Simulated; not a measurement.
Input of the run:

```
crystal:
  lattice:
    - [3.9465972324, 0.0, 0.0]
    - [0.0, 3.9465972324, 0.0]
    - [0.0, 0.0, 5.939055141]
  atoms:
    - { symbol: Fe, position: [0.0, 0.0, 0.0], spin: 3.78 }
    - { symbol: Fe, position: [0.5, 0.5, 0.0], spin: 3.78 }
    - { symbol: Se, position: [0.0, 0.5, 0.2536114609], spin: 0.24 }
    - { symbol: Se, position: [0.5, 0.0, 0.7463885391], spin: 0.24 }
basis:
  ecutwfc: 500
kpoints:
  mp_grid: { grid: [10, 10, 8] }
  band_path:
    path:
      - [[0.0, 0.0, 0.0], [0.0, 0.5, 0.0], [0.5, 0.5, 0.0], [0.0, 0.0, 0.0], [0.0, 0.0, 0.5], [0.0, 0.5, 0.5], [0.5, 0.5, 0.5], [0.0, 0.0, 0.5]]
      - [[0.0, 0.5, 0.0], [0.0, 0.5, 0.5]]
      - [[0.5, 0.5, 0.0], [0.5, 0.5, 0.5]]
    npoints: 14
hamiltonian:
  xc: r2scan
scf:
  occupations: { method: gaussian, width: 0.1 }
output:
  forces: true
  stress: true
  eigenvalues: true
  populations: true
  dos: { projected: true, de: 0.02, nscf_kmesh: { grid: [15, 15, 12] } }
  bader: true
magnetization:
  spin_polarized: true
checkpoint:
  read: start.run
  write: ck
  compress: false
  write_wavefunctions: false
  write_every: 100000
```

Predict the main features of the band structure. The path is Γ–X–M–Γ–Z–R–A–Z|X–R|M–A.

A metal: 2 spin-up and 3 spin-down bands cross the Fermi level along this path. Bands cross the Fermi level on Γ–X, X–M, M–Γ, Γ–Z, Z–R, R–A and A–Z, and not on X–R and M–A. At A the nearest levels lie 0.56 eV below and 0.94 eV above the Fermi level.

The run may have settled in a state above the lowest, so this need not be the ground state. A lower state was found for this cell.

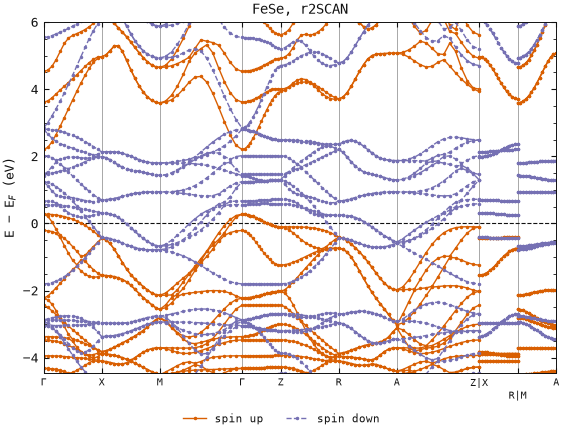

Band structure. Energies are counted from the Fermi level.

Simulated data, not a measurement (program: the program).

The run behind this (4 atoms in its input, 3 SCF iterations) took 5.5 min of wall time on one thread (processor not recorded). The program was a development build.
